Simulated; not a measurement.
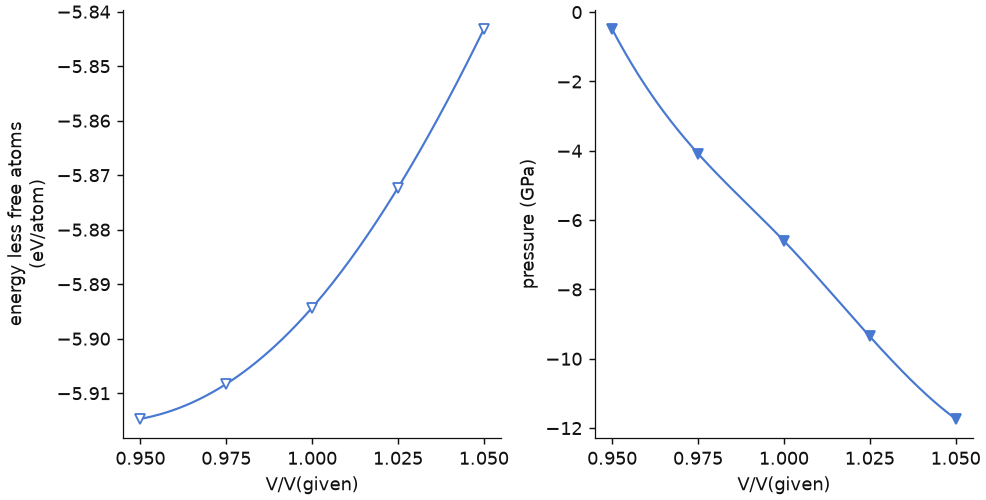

**Figure.** Energy less free atoms and pressure against V/V(given) for TiAu, space group Pm-3m (No. 221).

V(given) is 17.63 Å³/atom.

The energy less free atoms rises from −5.9147 eV/atom at V/V(given) 0.950 to −5.8432 eV/atom at 1.050. The pressure falls from −0.5 GPa at V/V(given) 0.950 to −11.7 GPa at 1.050.

Calculation: periodic Kohn-Sham DFT of a crystal at fixed atoms, scaled to the stated factor times the given cell; pressure positive in compression, energy less spherical unpolarised free atoms. Level: PBEsol, collinear spin, no spin-orbit coupling. The state reached is ferromagnetic.

```tsv
setting	value
method	all-electron LAPW
relativity	scalar
k mesh	10×10×10
occupations	Fermi–Dirac
smearing width	0.03 eV
basis error target	0.5 (meV/atom)
nucleus	Gaussian
```

The given structure:
```xyz
2
Lattice="3.2789 0.0000 0.0000 0.0000 3.2789 0.0000 0.0000 0.0000 3.2789" Properties=species:S:1:pos:R:3 pbc="T T T"
Ti    1.6395    1.6395    1.6395
Au    0.0000    0.0000    0.0000
```

Keep in mind: no spin-orbit coupling on heavy atoms; the volumes run don't bracket the minimum of the energy, so any equilibrium value is extrapolated.

Time and hardware: 5 timed runs behind this (inputs of 2 atoms) took 58 s to 2.5 min of wall time each (median 72 s), on one thread of Arm Neoverse V1. Launch command: `dft run input.yaml --threads 1 --pin off --max-ram 3072MiB --backend cpu --events-out ev --progress --plain --runs-dir out`. The hosts were shared with other jobs. The program was a development build.
